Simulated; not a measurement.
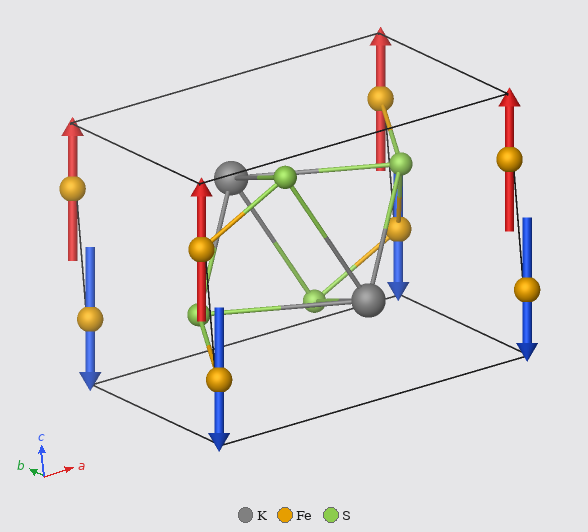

View slightly off an axis, drawn as a ball-and-stick model. Atoms at the boundary of the simulation cell (the box) are drawn once for each face, edge or corner they touch. Arrows are the site magnetic moments above 0.25 μB (those induced on non-metal atoms are left out); longer means larger, and red and blue are up and down (without spin-orbit coupling the axis itself is arbitrary).

This is the lowest state found for KFeS2. Computational set-up: DFT, PAW plane waves, r2SCAN, plane waves up to 500 eV, k-point mesh 3×3×4, Methfessel-Paxton smearing of 0.025 eV, collinear spins.

Question: What order do the moments form, and how large are they?

Answer: Antiferromagnetic (within this cell). Site moments: 1 Fe +3.1 μB and 1 Fe −3.1 μB. The net spin moment of the whole cell is 0.0 μB.

The picture shows a structure as deposited in the Crystallography Open Database, scaled to 96.1 % of the listed volume; the geometry isn't optimised. It went into a calculation with the program.

The run behind this (8 atoms in its input) took 4.9 min of wall time on one thread (processor not recorded). The program was a development build.
